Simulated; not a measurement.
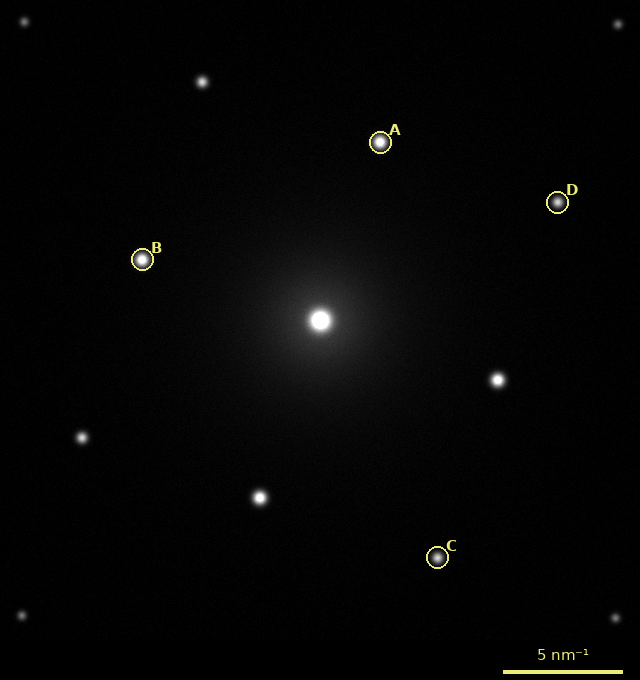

Simulated selected-area electron diffraction pattern (200 kV, kinematic approximation, thin crystal, B = 0.3 Å² for all atoms). The zone axis points towards the electron source and the pattern is seen from the source side.

C, space group Fd-3m (No. 227), a = 3.57 Å. Structure: the geometry relaxed with DFT PBE, scalar-relativistic, plane waves, PAW.

```
C
1.0
     3.57148    0.00000    0.00000
     0.00000    3.57148    0.00000
     0.00000    0.00000    3.57148
C
8
Cartesian
  0.0000 0.0000 1.7857
  0.8929 2.6786 0.8929
  0.0000 1.7857 0.0000
  0.8929 0.8929 2.6786
  1.7857 0.0000 0.0000
  2.6786 2.6786 2.6786
  1.7857 1.7857 1.7857
  2.6786 0.8929 0.8929
```

Spot A is indexed -2 -2 0 and spot B 2 -2 0.

Give hkl for C, D.

C = −A − B = 0 4 0 (d = 0.893 Å). D = A − B = -4 0 0 (d = 0.893 Å).

Give [uvw].

The cross product of A and B is parallel to [001]; every spot obeys hu + kv + lw = 0.

What are the spacings of A and B and the angle between them?

d(A) = 1.263 Å, d(B) = 1.263 Å, and the angle is 90.0°.

The PBE cell relaxation behind this (2 atoms in its input) took 2.5 s (wall time) on one thread (processor not recorded). The program was a development build.
